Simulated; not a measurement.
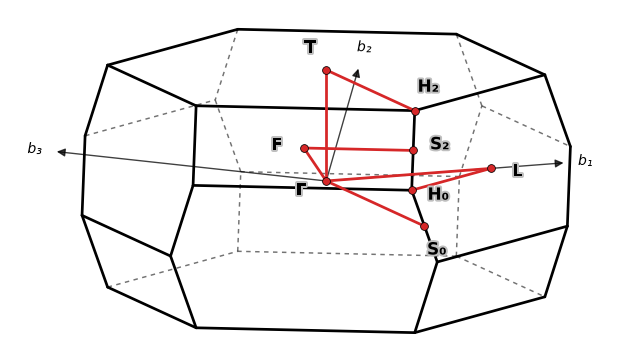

Crystal: NiSe₂, the input geometry of an electronic-structure calculation (not necessarily at equilibrium); the starting structure was generated, so it need not be a known form of this composition. The first Brillouin zone and its special points. Symmetry computed with spglib at a tolerance of 0.002 Å; standard conventional cell.

Space group No. 160, R3m, hexagonal axes; a = 3.475 Å, b = 3.475 Å, c = 16.284 Å, α = 90.00°, β = 90.00°, γ = 120.00°.

Labels and path follow the convention of Hinuma et al. (2017), as computed by seekpath; the arrows show the directions of the reciprocal primitive vectors b₁, b₂, b₃, in which coordinates are given; lengths include the factor 2π.

List the special points with their coordinates and distances from Γ.

| point | k₁ | k₂ | k₃ | length of k (1/Å) |
| --- | --- | --- | --- | --- |
| Γ | 0 | 0 | 0 | 0.000 |
| T | 1/2 | 1/2 | 1/2 | 0.579 |
| L | 1/2 | 0 | 0 | 1.062 |
| F | 1/2 | 0 | 1/2 | 1.113 |
| S₀ | 0.345 | −0.345 | 0 | 1.247 |
| S₂ | 0.655 | 0 | 0.345 | 1.247 |
| H₀ | 1/2 | −0.189 | 0.189 | 1.263 |
| H₂ | 0.811 | 0.189 | 1/2 | 1.263 |

What is the zone's volume?

(2π)³ over the primitive cell's volume of 56.77 Å³: 4.37 Å⁻³.

Time and hardware: the r2SCAN single point behind this (3 atoms in its input) needed 20 s of wall time on 4 threads (processor not recorded). The command was `dft run input.yaml --threads 4 --pin off --max-ram 3686MiB --backend cpu --events-out ev --progress --plain --runs-dir out`. The program was a development build.
